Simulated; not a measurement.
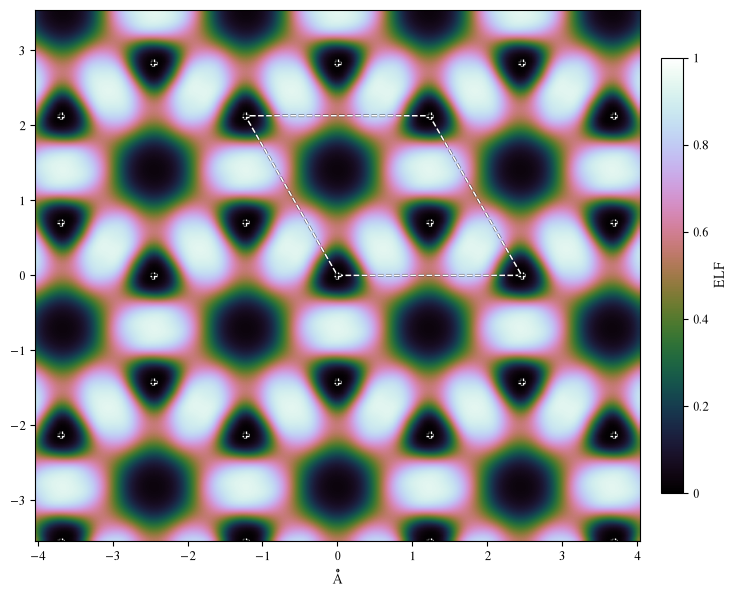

The electron localisation function on a plane through atoms (crosses mark nuclei in the plane).

Theory: DFT PBEsol, scalar-relativistic, plane waves, PAW.

Candidates:
A. ZnSe, a = 5.63 Å, b = 5.63 Å, c = 5.63 Å, α = 90.00°, β = 90.00°, γ = 90.00°. Space group F-43m.
B. C, a = 2.46 Å, b = 2.46 Å, c = 10.79 Å, α = 90.00°, β = 90.00°, γ = 120.00°. Space group R-3m.
C. InP, a = 5.46 Å, b = 5.46 Å, c = 5.46 Å, α = 90.00°, β = 90.00°, γ = 90.00°. Space group Fm-3m.

### Which system is this?

Candidate B: C on the (001) plane of the conventional cell, which holds C. C–C (1.42 Å): the ELF peaks at about 0.95 between the atoms (localised, covalent bonding).

Timing: 3 timed runs behind this (PBEsol cell relaxation; inputs of 2 atoms) needed 12 to 92 s of wall time each, on 1 to 2 threads of Arm Neoverse N1 or Arm Neoverse V1. The hosts were shared, so the times are rough. The program was a development build.
